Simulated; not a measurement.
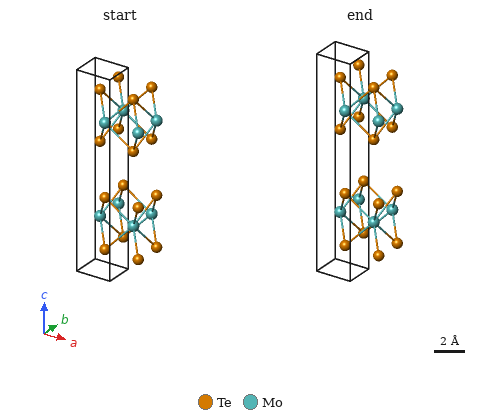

The structure of a crystal of Te$_{2}$Mo (built on the Te2Mo-type type) (coarse preliminary run) before (left) and after (right) a relaxation, at one scale.

Style: ball-and-stick. Shown: the cell of the calculation, repeated 2 × 2 × 1 with one cell outlined, slightly off an axis.

Method: DFT PBE, scalar-relativistic, plane waves, PAW. (plane-wave cutoff 420 eV; k-point mesh 6 × 6 × 2; occupations gaussian; smearing width 0.05 eV; collinear spin; cell and atoms relaxed; force threshold 0.03 eV/Å; at most 60 steps)

Question: Describe what moved and what it gained.

Answer: Over 4 accepted moves (6 points after the start) the energy falls by 63.7 meV per cell of the calculation. Largest force component: 0.042 eV/Å at the start, 0.002 eV/Å at the end. Pressure: 1.89 GPa at the start and 0.02 GPa at the end. The line search rejected the trial step at point 1 of the run, counted from 0. The SCF was repeated once at an unchanged geometry on a basis and grid sized afresh for the cell, which shifted the energy by 2.8 meV per cell of the calculation at most. The largest moves relative to the cell, 0.14 Å, are those of Te atoms. Mo stays in place. The drawn cell changes as follows: a = b 3.530 → 3.557 Å (+0.8 %), c 14.020 → 15.124 Å (+7.9 %); the volume changes by +9.5 %. Some distances before and after: Mo–Te 2.725 → 2.736 Å. The space group stays P6_3/mmc (No. 194). The program noted that the starting moments weren't kept.

Limits of the set-up: without a dispersion correction the spacing of layers or molecules that only dispersion holds together is unreliable.

Timing: the PBE cell relaxation behind this (6 atoms in its input) took 33 s of wall time on 4 threads of Arm Neoverse V1, with a peak memory of 0.69 GiB. The command was `dft run input.yaml --threads 4 --pin off --max-ram 7168MiB --backend cpu --events-out ev --progress --plain --runs-dir out`. The host was shared, so the time is rough. The program was a development build.
